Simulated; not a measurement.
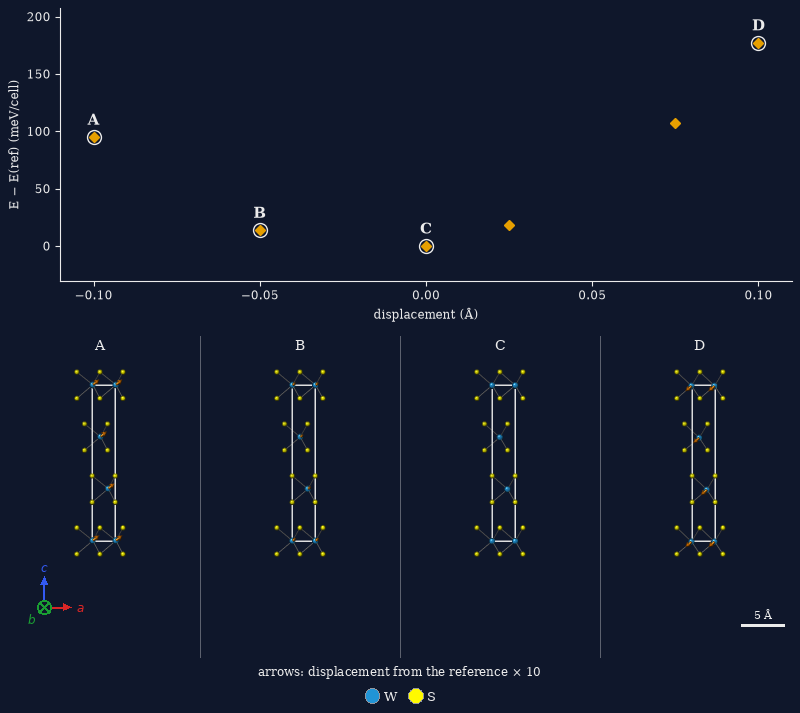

Solid WS2 (R3m): the whole W sublattice is shifted rigidly, towards the nearest copy of atom 2 (S) at 2.391 Å, all else fixed. The lettered frames are marked on the plot. Style: ball-and-stick. Shown: the conventional cell (3 times the calculation's cell), along the b axis. Orange arrows: displacements from the reference. Lengths and directions refer to the drawn axes.

Level of theory: DFT r2SCAN, scalar-relativistic, plane waves, PAW. Set-up: plane-wave cutoff 500 eV; k-point mesh 12 × 12 × 12; occupations gaussian; smearing width 0.05 eV; no spin polarisation. Energies (free energies at the smearing named) are counted from the cell as listed in its source, which wasn't relaxed.

Question: What does the scan show?

Answer: The lowest computed point lies at the displacement 0.00 Å (0.0 meV/cell). A fit over the points gives a curvature at zero of about 27 eV/Å² per cell. The well is lopsided: at ±0.100 Å the energy is 1.9 times higher on the positive side. At the highest point the shortest interatomic distance is 2.29 Å, against 2.39 Å in the reference. The distortion takes the space group from R3m to Cm.

Time and hardware: 6 of the runs behind this (r2SCAN single point; inputs of 3 atoms) needed 66 s to 1.9 min of wall time each (median 82 s), on one thread of Intel Xeon Platinum 8375C (Ice Lake) or Intel Xeon at 2.5 GHz (Skylake/Cascade Lake). The hosts were shared with other jobs. The program was a development build.
